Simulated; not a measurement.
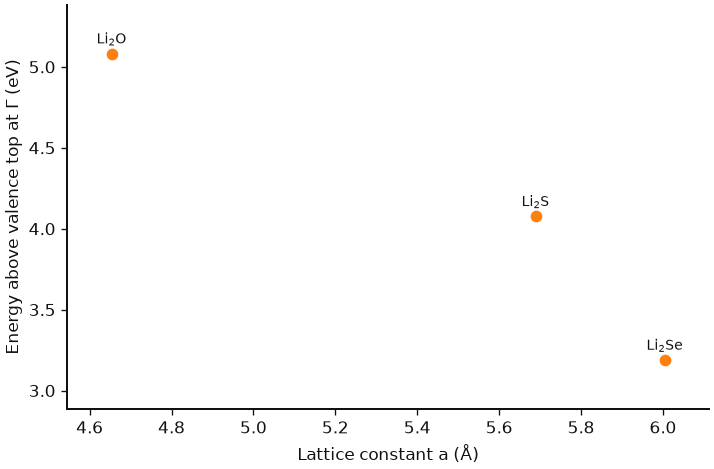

Lowest conduction level at Γ, counted from the valence-band top at Γ, for three antifluorite-type crystals against the lattice constant, each in its database cell. All by the program with LDA, without spin-orbit coupling, no moments; potentials: built-in PAW set (Li₂O); built-in PAW (Li₂S and Li₂Se).

How does the value at Γ change from O to Se?

Answer. Li₂O 5.08, Li₂S 4.08 and Li₂Se 3.19 eV: it falls at each step to the heavier element.

| compound | a (Å) | k mesh | Γ (eV) | smallest gap found (eV) |
| --- | --- | --- | --- | --- |
| Li₂O | 4.654 | 10×10×10 | 5.08 | 4.77 |
| Li₂S | 5.689 | 8×8×8 | 4.08 | 3.17 |
| Li₂Se | 6.005 | 8×8×8 | 3.19 | 2.81 |

The PAW data sets were made with another functional. LDA, GGA and most meta-GGA functionals understate gaps. Li₂O: the cell comes from a database of computed structures, and whether it is the stable form of this composition wasn't checked. Li₂Se: spin-orbit coupling is left out, which matters for Se. In Li₂O, Li₂S and Li₂Se the smallest gap lies off the points plotted.

Cost: 3 timed runs behind this (inputs of 3 atoms) took 0.66 to 14 s of wall time each, on 1 to 2 threads of Arm Neoverse V2 or Intel Xeon Platinum 8488C (Sapphire Rapids), where recorded. Some hosts were shared, and the program was a development build.
